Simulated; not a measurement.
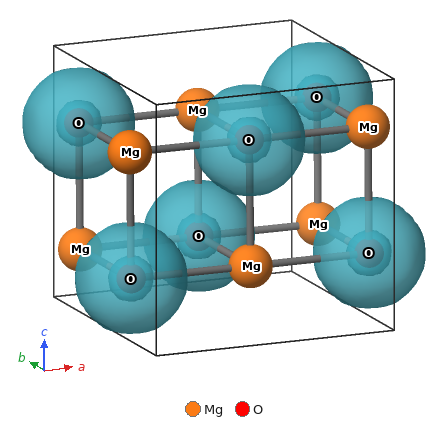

Figure. MgO. Isosurface of the ELF at 0.7 (cyan), seen slightly off an axis. Only the valence region is drawn (cores and ρ < 0.01 e/Å³ removed). Sticks mark near contacts.

Space group Cmcm.

All numbers below come from DFT PBE, scalar-relativistic, plane waves, PAW.

In a PAW calculation such maps are meaningful between the atoms, not at the nuclei.

Input

```
crystal:
  lattice:
    - [0.0, -2.1269229054, -2.1269229054]
    - [0.0, 2.1269229054, -2.1269229054]
    - [4.2538458108, 0.0, 0.0]
  atoms:
    - { symbol: Mg, position: [0.4911844478, 0.5088155522, 0.5] }
    - { symbol: Mg, position: [0.0088155522, -0.0088155522, 0.0] }
    - { symbol: O, position: [0.5043184594, 0.4956815406, 0.0] }
    - { symbol: O, position: [-0.0043184594, 0.0043184594, 0.5] }
basis:
  ecutwfc: 420
kpoints:
  mp_grid: { grid: [8, 8, 6] }
hamiltonian:
  xc: pbe
scf:
  occupations: { method: gaussian, width: 0.05 }
output:
  forces: true
  stress: true
  eigenvalues: true
  write_density: true
  write_potential: true
  elf: true
  volumetric_format: npy
```

Command:

```sh
dft run input.yaml --threads 2 --pin off --max-ram 5120MiB --backend cpu --events-out ev --progress --plain --runs-dir out
```

Below, planes, directions and counts refer to the conventional cell (a = 4.25 Å, b = 4.25 Å, c = 4.25 Å, α = 90.00°, β = 90.00°, γ = 90.00°).

Where are the electrons localised?

At this value the surface marks out four regions wrapped around O (the valence shell of each), counted in one cell of 8 atoms. Any copies at cell faces, edges or corners count once.

Values along some short contacts:
Mg–O (2.11 Å): the ELF peaks at about 0.85 in the valence shell of O, 0.6 Å from its nucleus, and is about 0.35 at the midpoint; a closed-shell, largely ionic contact.

Time and hardware: the PBE single point behind this (4 atoms in its input) needed 1.7 s of wall time on 2 threads of virtual AMD Turin (Zen 5), with a peak memory of 0.38 GiB. The host was shared, so the time is rough. The program was a development build.
